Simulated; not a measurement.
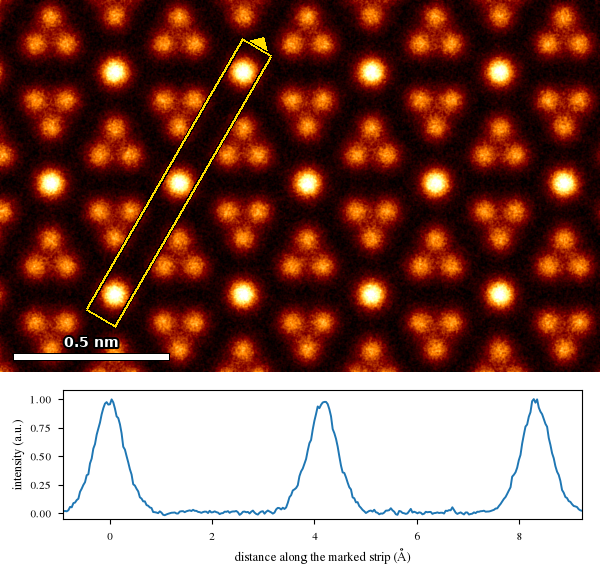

Integrated-DPC-like image of W (Pm-3n, No. 223) along [111]. Simulated as the projected potential of neutral atoms (B = 0.3 Å²) blurred by a 0.50 Å probe, the thin-sample limit of integrated differential phase contrast. Shot noise was added. Model: the geometry relaxed with the program, DFT, RPBE, plane waves (420 eV) with PAW, scalar-relativistic.

```cif
data_structure
_symmetry_space_group_name_H-M 'Pm-3n'
_symmetry_Int_Tables_number 223
_cell_length_a 5.0990
_cell_length_b 5.0990
_cell_length_c 5.0990
_cell_angle_alpha 90.000
_cell_angle_beta 90.000
_cell_angle_gamma 90.000
_cell_volume 132.58
loop_
_atom_site_label
_atom_site_type_symbol
_atom_site_symmetry_multiplicity
_atom_site_Wyckoff_symbol
_atom_site_fract_x
_atom_site_fract_y
_atom_site_fract_z
_atom_site_occupancy
W1 W 2 a 0.00000 0.00000 0.00000 1
W2 W 6 c 0.00000 0.50000 0.25000 1
```

The curve is the intensity along the marked strip, in the direction of its arrowhead, with zero distance at the first column. Brightness is counted from the darkest point of the image.

### Assign the peaks of the line profile.

| position (Å) | atoms per repeat along the beam | height (% of the highest) |
| --- | --- | --- |
| 0.0 | 2 W | 100 |
| 4.2 | 2 W | 100 |
| 8.3 | 2 W | 100 |

Run time: the RPBE relaxation behind this (8 atoms in its input) took 14 s of wall time on 4 threads of Intel Xeon Platinum 8259CL (Skylake/Cascade Lake), with a peak memory of 0.6 GiB. Command: `dft run input.yaml --threads 4 --pin off --max-ram 8192MiB --backend cpu --events-out ev --progress --plain --runs-dir out`. The host was shared, and the program was a development build.
